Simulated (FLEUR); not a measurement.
System: cubic perovskite-type CsPbCl₃, space group Pm-3m, 5 atoms in the cell.

```xyz
5
Lattice="5.6050 0.0000 0.0000 0.0000 5.6050 0.0000 0.0000 0.0000 5.6050" Properties=species:S:1:pos:R:3 pbc="T T T"
Pb    2.8025    2.8025    2.8025
Cs    0.0000    0.0000    0.0000
Cl    2.8025    0.0000    2.8025
Cl    0.0000    2.8025    2.8025
Cl    2.8025    2.8025    0.0000
```

Computed with FLEUR MaX-R8.1 (later development tree): r2SCAN, all-electron, no spin polarisation, no spin-orbit coupling, 5×5×5 k mesh.

Predict the main features of the band structure. The path is Γ–X–M–Γ–R–X|M–R.

The bands leave a gap. The gap along this path is 2.34 eV and direct: both edges lie at R. The top valence level at R is a single band, not degenerate (spin aside). The top valence band spans 2.8 eV and the lowest conduction band 2.3 eV. The direct gaps are 5.23 eV at X, 6.59 eV at Γ and 2.34 eV at R.

The meta-GGA is that of a development version, with a GGA for the radial functions and cores and without core tails. Spin-orbit coupling is left out, which matters for Pb. CsPbCl3 is cubic only at high temperature; at room temperature it is distorted.

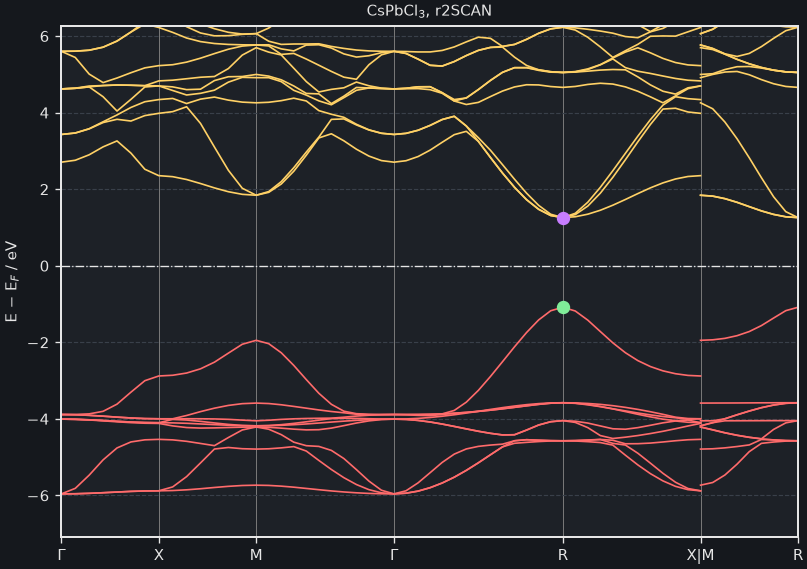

Band structure. Energies are counted from the Fermi level.

Timing: the r2SCAN band structure behind this (5 atoms in its input) took 2.4 min of wall time on 4 MPI ranks of AMD EPYC 9R45 (Zen 5). The command was `inpgen -f crystal.txt -profile fastHighL; mpirun -n 4 fleur_MPI -pe_per_kpt 1; mpirun -n 4 fleur_MPI -pe_per_kpt 1 (bands)`. The host was shared with other jobs, which can slow a run.
